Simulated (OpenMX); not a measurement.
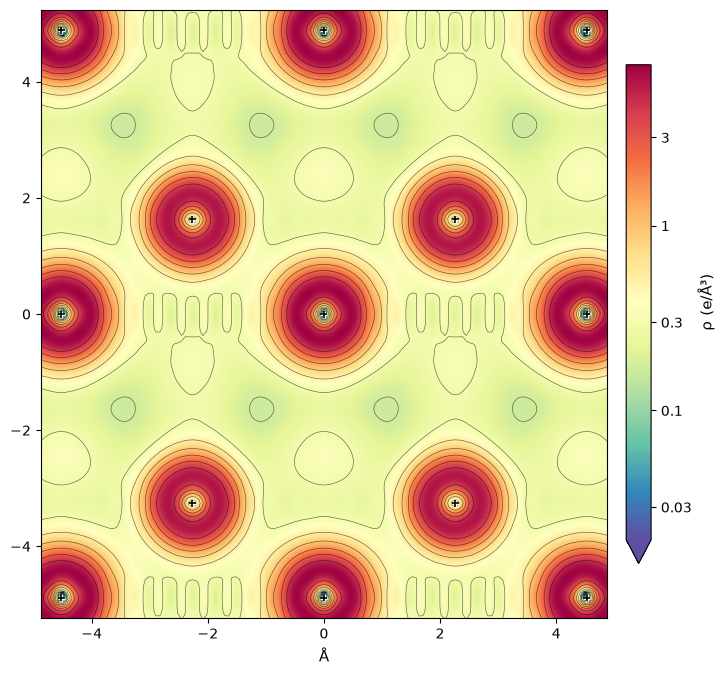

The valence charge density (pseudo) on a plane through atoms (crosses mark nuclei in the plane).

These are results of OpenMX 3.8.5, Kohn-Sham DFT of a periodic cell, PBE, OpenMX 2013 PBE set, not measurements.

Candidates:
A. WS2, a = 3.18 Å, b = 3.18 Å, c = 12.50 Å, α = 90.00°, β = 90.00°, γ = 120.00°. Space group P6₃/mmc; not relaxed (largest force 0.6 eV/Å); computed pressure about 6 GPa in this cell.
B. MoPt, a = 2.82 Å, b = 2.82 Å, c = 4.53 Å, α = 90.00°, β = 90.00°, γ = 120.00°. Space group P-6m2; a cell that goes back to a database of computed crystals (as listed there, or changed since), not necessarily the ambient phase.
C. BPt, a = 3.35 Å, b = 3.35 Å, c = 4.50 Å, α = 90.00°, β = 90.00°, γ = 90.00°. Space group I4/mmm; a generated structure, not necessarily the stable one; computed pressure about −14 GPa in this cell.

Which candidate gave the map?

Answer. Candidate B: MoPt on the (110) plane of the conventional cell, which holds Pt and Mo. Mo–Pt (2.79 Å): ρ at the midpoint is about 0.36 e/Å³.

Timing: 3 timed runs behind this (PBE band structure; inputs of 2 to 6 atoms) needed 1.8 to 6.6 min of wall time each, on one thread of AMD EPYC 7R43 (Zen 3) or Arm Neoverse V2. Launch command of the longest: `openmx WS2.dat -nt 1 > WS2.std`. The hosts were shared, so the times are rough.
